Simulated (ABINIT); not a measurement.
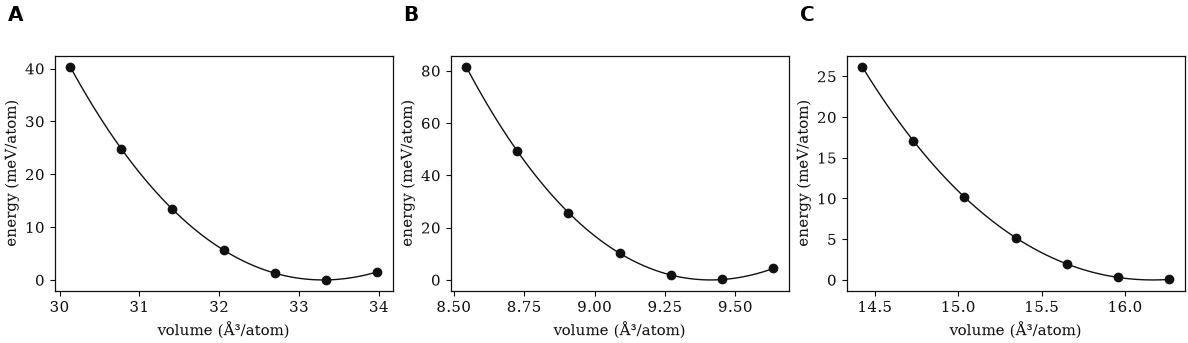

Each panel shows the energy against volume for one of these solids: Li₂S, Fm-3m (No. 225); NbB₂, P6/mmm (No. 191); TePb, Pm-3m (No. 221).

Computed with ABINIT 10.8.3: plane-wave DFT, no spin polarisation; energies at scaled volumes of the given cell, shape and fractions fixed, counted from the fit's minimum, third-order Birch-Murnaghan fit. Level: RPBE.

Match the panels to the solids.

A is TePb (energy from 0.01 meV/atom to 40.37 meV/atom, V0 33.3 Å³/atom, B0 36.5 GPa); B is NbB₂ (energy from 0.17 meV/atom to 81.53 meV/atom, V0 9.412 Å³/atom, B0 278 GPa); C is Li₂S (energy from 0.05 meV/atom to 26.18 meV/atom, V0 16.17 Å³/atom, B0 36.1 GPa).

For Li₂S, limits of the calculation: pressures at fixed basis lie under the slope of the energies.

For NbB₂, limits of the calculation: pressures at fixed basis lie under the slope of the energies; the cutoff is too low for a sound stress, which is left out; the atomic fractions, and in a volume scan the shape, are frozen while scaling, which makes layered, chain and framework solids too stiff.

For TePb, limits of the calculation: pressures at fixed basis lie under the slope of the energies; spin-orbit coupling left out, heavy elements.

Time and hardware: 3 timed runs behind this (RPBE equation of state; inputs of 2 to 3 atoms) needed 73 s to 1.8 min of wall time each, on one thread of Arm Neoverse V1 or Arm Neoverse V2. Launch command: `abinit run.abi > log 2>&1`. The hosts were shared, so the times are rough.
